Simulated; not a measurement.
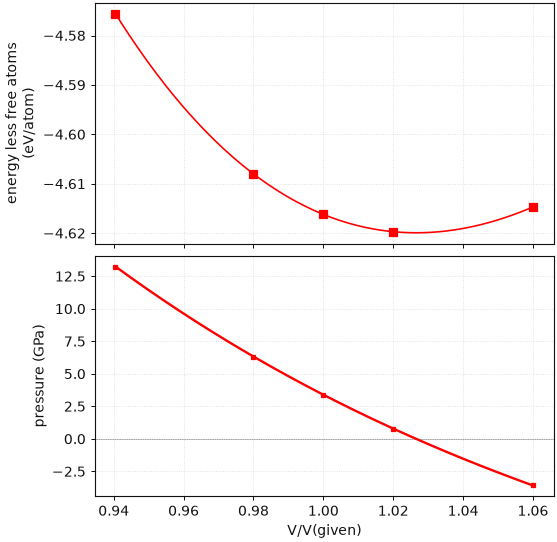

The picture above shows the energy less free atoms and pressure against V/V(given) for LiPt, space group P-6m2 (No. 187).

Structure:
```xyz
2
Lattice="2.7280 0.0000 0.0000 -1.3640 2.3625 0.0000 0.0000 0.0000 4.2260" Properties=species:S:1:pos:R:3 pbc="T T T"
Li    0.0000    0.0000    2.1130
Pt    1.3640    0.7875    0.0000
```

Method: periodic Kohn-Sham DFT of a crystal at fixed atoms, scaled to the stated factor times the given cell; pressure positive in compression, energy less spherical unpolarised free atoms. Level: PBE.

- method: all-electron LAPW
- relativity: scalar
- k mesh: 17×17×10
- occupations: Fermi–Dirac
- smearing width: 0.03 eV
- basis error target: 0.5 (meV/atom)
- nucleus: Gaussian

V(given) is 13.62 Å³/atom.

### Give the fitted equation-of-state parameters.

A third-order Birch–Murnaghan fit gives V0 = 13.98 Å³/atom, B0 = 121 GPa and B′ = 5.2.

### What does the pressure do across the range?

It falls from 13.2 GPa at V/V(given) 0.941 to −3.6 GPa at 1.060, and changes sign near 1.027.

Limits of the calculation: no spin-orbit coupling on heavy atoms; the atomic fractions, and in a volume scan the shape, are frozen while scaling, which makes layered, chain and framework solids too stiff.

Cost: 5 timed runs behind this (inputs of 2 atoms) took 2.1 to 2.6 min of wall time each (median 2.1 min), on one thread of Arm Neoverse N1. Launch command: `dft run input.yaml --threads 1 --pin off --max-ram 2048MiB --backend cpu --events-out ev --progress --plain --runs-dir out`. The hosts were shared, so the times are rough. The program was a development build.
